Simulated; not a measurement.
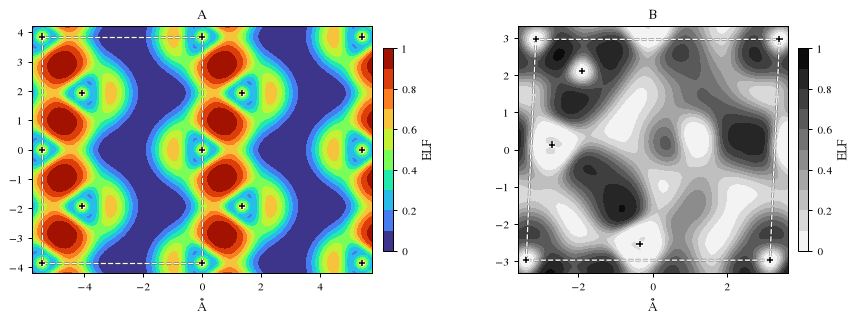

The electron localisation function of 2 systems, each on a plane through atoms (crosses mark nuclei in the plane).

Theory: DFT r2SCAN, scalar-relativistic, plane waves, PAW.

System 1: Al4C3 (amorphous cell), the (101) plane of the calculation cell. 

```
Al C
1.0
     5.25275    0.56858    1.03364
     0.55900    6.50958    0.42600
     0.96502    0.41269    5.14030
Al C
8 6
Direct
  0.71511 0.48973 0.94236
  0.72623 0.79206 0.55196
  0.26205 0.86658 0.39217
  0.88267 0.13603 0.25412
  0.69977 0.08864 0.87270
  0.16397 0.64064 0.95487
  0.56876 0.44751 0.49591
  0.26090 0.12955 0.72121
  0.63636 0.70879 0.23271
  0.28271 0.15813 0.10201
  0.20246 0.40062 0.47675
  0.06615 0.59491 0.62765
  0.84765 0.85873 0.13157
  0.20491 0.37323 0.21196
```

System 2: Si, the (110) plane of the conventional cell. Space group Fd-3m.

```
CELL_PARAMETERS angstrom
5.44419 0.00000 0.00000
0.00000 5.44419 0.00000
0.00000 0.00000 5.44419
ATOMIC_POSITIONS crystal
Si 0.25000 0.25000 0.25000
Si 0.75000 0.75000 0.25000
Si 0.75000 0.25000 0.75000
Si 0.25000 0.75000 0.75000
Si 0.00000 0.00000 0.00000
Si 0.50000 0.50000 0.00000
Si 0.50000 0.00000 0.50000
Si 0.00000 0.50000 0.50000
```

Which map belongs to which system?

Panel A is system 2, Si: the plane holds Si. Si–Si (2.36 Å): the ELF peaks at about 0.95 between the atoms, as expected for a covalent bond. Panel B is system 1, Al4C3: the plane holds Al and C.

Timing: of two timed runs behind this (r2SCAN single point; inputs of 2 to 14 atoms), the shorter took 28 s of wall time and the longer 77 s, on 1 to 2 threads of Arm Neoverse V2. Launch command of the longer: `dft run input.yaml --threads 2 --pin off --max-ram 4096MiB --backend cpu --events-out ev --progress --plain --runs-dir out`. The hosts were shared, and the program was a development build.
